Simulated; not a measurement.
Te43Mo22Br: several calculations on one system

### Relaxation

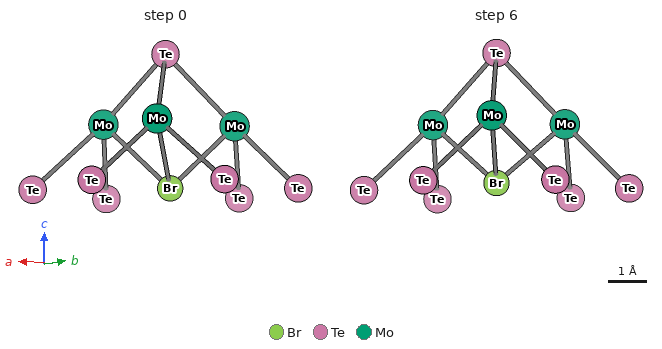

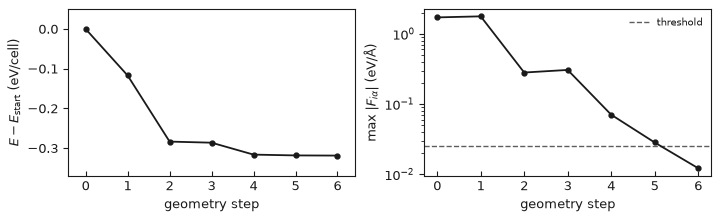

First and last geometry of a relaxation of a defect cell of composition Te43Mo22Br, with the history of the run. Style: ball-and-stick. Shown: the atoms within 4.2 Å of the atom that moves most (axes of the cell of the calculation (origin shifted)), from a free direction.

Case: Br on a Te site (f), charge +0, atoms relaxed at the host's cell.

Theory: DFT PBE, scalar-relativistic, plane waves, PAW. Settings: plane-wave cutoff 420 eV; k-point mesh 2 × 2 × 2; occupations gaussian; smearing width 0.01 eV; mesh shifted by (0.5, 0.5, 0.5); collinear spin; atoms relaxed in a fixed cell; force threshold 0.025 eV/Å; at most 45 steps.

**What do the curves and the structures tell?**

It converged. The largest move is that of the Br atom, 0.22 Å roughly along [2 0 1]. By element the largest moves are Br 0.22 Å, Mo 0.15 Å, Te 0.03 Å. The cell doesn't change. Near-neighbour distances that change, for instance: Br–Mo 2.821 → 2.619 Å, Mo–Te 2.592 → 2.735 Å, Br–Mo 2.727 → 2.623 Å, Mo–Te 2.848 → 2.748 Å. Among the angles between lasting bonds that change: Mo–Br–Mo 79.6° → 84.8°. The energy falls by 0.319 eV per cell of the calculation in 6 geometry steps. Largest force component: 1.7 eV/Å at the start, 0.012 eV/Å at the end. Cost: 33 min on 8 threads of Intel(R) Xeon(R) 6975P-C (Granite Rapids), with other jobs on the host, peak memory 12 GiB.

### Relaxation

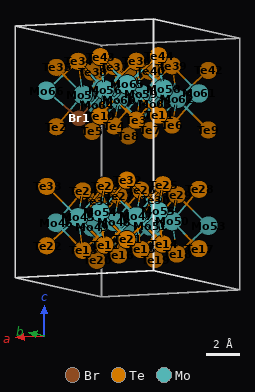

This is the input geometry for a relaxation of a defect cell of composition Te43Mo22Br (cell charge +1). Style: ball-and-stick. Shown: the cell of the calculation, from a free direction.

Case: Br on a Te site (f), charge +1, atoms relaxed at the host's cell.

Theory: DFT PBE, scalar-relativistic, plane waves, PAW.

(plane-wave cutoff 420 eV; k-point mesh 2 × 2 × 2; occupations gaussian; smearing width 0.01 eV; mesh shifted by (0.5, 0.5, 0.5); no spin polarisation; atoms relaxed in a fixed cell; force threshold 0.025 eV/Å; at most 45 steps)

```
Br Te Mo
1.0
    -8.89166    3.08016    0.00000
    -3.55666  -12.32064    0.00000
     0.00000    0.00000   15.33161
Br Te Mo
1 43 22
Direct
  0.69154 0.75713 0.64319
  0.96802 0.57535 0.63139
  0.33194 0.66725 0.63268
  0.60648 0.48549 0.63168
  0.87927 0.30274 0.63109
  0.24342 0.39442 0.63162
  0.51565 0.21148 0.63173
  0.78774 0.02960 0.63132
  0.15172 0.12150 0.63077
  0.42429 0.93893 0.63204
  0.05851 0.84849 0.63127
  0.48471 0.78797 0.13196
  0.75757 0.60603 0.13186
  0.12103 0.69695 0.13209
  0.39384 0.51517 0.13210
  0.66665 0.33342 0.13206
  0.03016 0.42418 0.13207
  0.30291 0.24247 0.13211
  0.57572 0.06074 0.13207
  0.93930 0.15155 0.13202
  0.21198 0.96976 0.13214
  0.84846 0.87891 0.13177
  0.48507 0.78791 0.36778
  0.75746 0.60629 0.36791
  0.12104 0.69699 0.36789
  0.39391 0.51525 0.36793
  0.66661 0.33348 0.36804
  0.03014 0.42424 0.36804
  0.30293 0.24246 0.36801
  0.57576 0.06066 0.36794
  0.93923 0.15147 0.36807
  0.21198 0.96967 0.36789
  0.84822 0.87872 0.36796
  0.69696 0.75770 0.87000
  0.96793 0.57503 0.86753
  0.33223 0.66769 0.86676
  0.60727 0.48508 0.86745
  0.87917 0.30253 0.86697
  0.24247 0.39390 0.86712
  0.51557 0.21225 0.86694
  0.78858 0.02971 0.86755
  0.15147 0.12101 0.86709
  0.42298 0.93881 0.86683
  0.05883 0.84911 0.86743
  0.69704 0.75776 0.24971
  0.96942 0.57579 0.25001
  0.33329 0.66680 0.24998
  0.60606 0.48506 0.25000
  0.87863 0.30307 0.25007
  0.24225 0.39403 0.25006
  0.51511 0.21234 0.25005
  0.78784 0.03032 0.24998
  0.15127 0.12135 0.25006
  0.42427 0.93952 0.24999
  0.06016 0.84856 0.24997
  0.48635 0.78789 0.74930
  0.75599 0.60772 0.75036
  0.11760 0.69727 0.74955
  0.39503 0.51572 0.74986
  0.66746 0.33360 0.74900
  0.03029 0.42410 0.74904
  0.30288 0.24217 0.74920
  0.57678 0.05974 0.74973
  0.93975 0.15065 0.74888
  0.21039 0.96951 0.74870
  0.85079 0.87794 0.74806
```

Where does the relaxation end?

Answer. Mo66 moves most: 0.043 Å roughly along −a. By element the largest moves are Mo 0.043 Å, Br 0.040 Å, Te 0.024 Å. The cell doesn't change. Some distances before and after: Te11–Mo66 2.692 → 2.740 Å, Br1–Mo56 2.571 → 2.607 Å, Br1–Mo66 2.643 → 2.608 Å, Te34–Mo66 2.781 → 2.746 Å. Among the angles between lasting bonds that change: Br1–Mo66–Te41 133.1° → 135.4°. After 1 accepted move (2 points after the start) the energy has fallen by 34.3 meV per cell of the calculation. Largest force component: 0.69 eV/Å at the start, 0.023 eV/Å at the end. The line search rejected the trial step at point 1 of the run, counted from 0. Cost: 5.9 min on 8 threads of Intel(R) Xeon(R) 6975P-C (Granite Rapids), with other jobs on the host, peak memory 13 GiB.

History of the run:

```csv
step,"E − E(0), meV/atom","largest force component, eV/Å",note
0,0.00,0.6889,
1,1.29,1.1405,rejected
2,-0.52,0.0225,
```

Limits of the set-up: the cell is charged, on a uniform background, and energies carry no finite-size correction.

### Defect

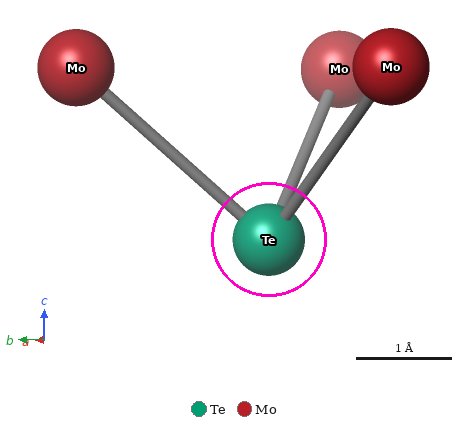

Perfect Te2Mo. A ball-and-stick model of the atoms within 3.3 Å of one point, seen from a free direction.

Computed with DFT PBE, scalar-relativistic, plane waves, PAW. (plane-wave cutoff 420 eV; k-point mesh 2 × 2 × 2; occupations gaussian; smearing width 0.01 eV; mesh shifted by (0.5, 0.5, 0.5); no spin polarisation) The cell is small and the k-mesh coarse, so the numbers are rough. A uniform background neutralises the charged cell. The axes drawn are those of the host's conventional cell.

A tellurium atom is replaced by bromine at the ringed place, in charge state +1. The supercell has 66 sites, and the atoms are relaxed at the host's cell.

Predict the relaxed surroundings of the defect.

Answer. In the host the Te atom has 3 Mo at 2.74 Å; the Br atom ends with 3 Mo at 2.61 Å. Of the host's atoms, a tellurium atom moves furthest from its site, by 0.05 Å. The Br atom itself moves 0.15 Å from where it was put.

The relaxed defect, seen from the same direction:

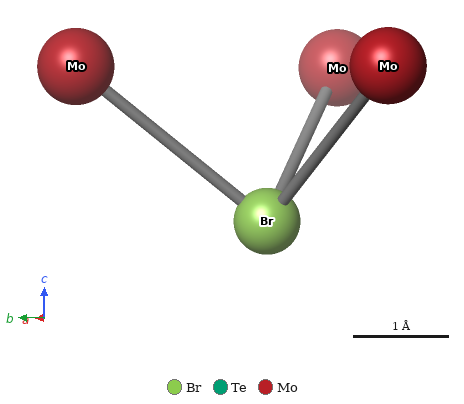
